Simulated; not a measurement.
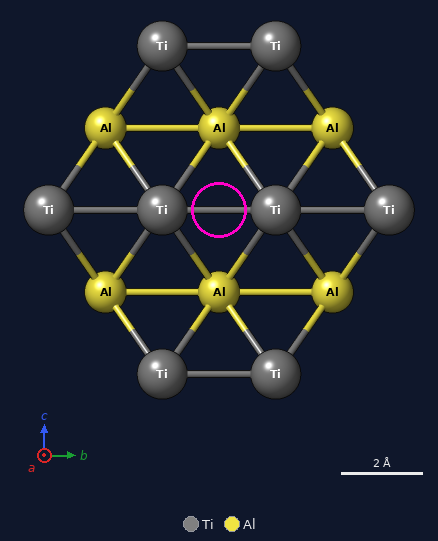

Perfect TiAl. A ball-and-stick model of the atoms within 4.6 Å of one point, in a slice 3.4 Å thick across the line of sight, seen along the a axis.

Computed with DFT PBE, scalar-relativistic, plane waves, PAW. Set-up: plane-wave cutoff 420 eV; k-point mesh 7 × 7 × 7; occupations gaussian; smearing width 0.1 eV; no spin polarisation. The cell is small and the k-mesh coarse, so the numbers are rough. The axes drawn are those of the host's conventional cell.

An extra oxygen atom is put between the host's atoms (an interstitial) at the ringed place, in charge state 0. The supercell has 16 sites, and the atoms are relaxed at the host's cell.

### How do the neighbours respond?

The O atom starts with 4 Ti at 2.00 Å, 2 Al at 2.04 Å around its place and ends with 4 Ti at 2.06 Å, 2 Al at 2.16 Å. Of the host's atoms, an aluminium atom moves furthest from its site, by 0.12 Å. Relaxing the atoms from the host's sites lowers the energy by 0.35 eV. At a tolerance of 0.02 Å the relaxed supercell has space group I4/mmm.

The relaxed defect, seen from the same direction:

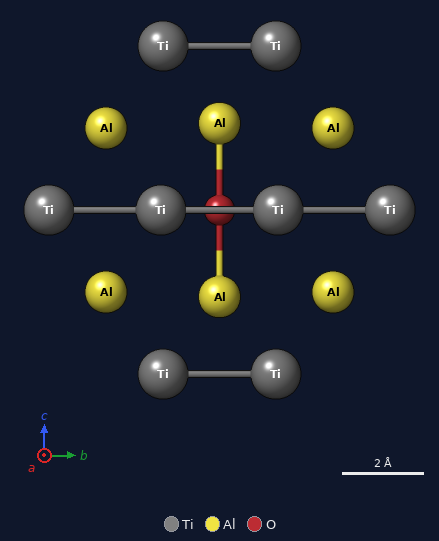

Wall-clock times, where recorded: PBE single point (16 atoms), 24 s on 4 threads of Intel Xeon at 2.7 GHz; PBE relaxation (17 atoms), 41 s on 4 threads of Intel Xeon 6975P-C (Granite Rapids). Each time covers all that its run computed. The machines were shared, and the program was a development build.
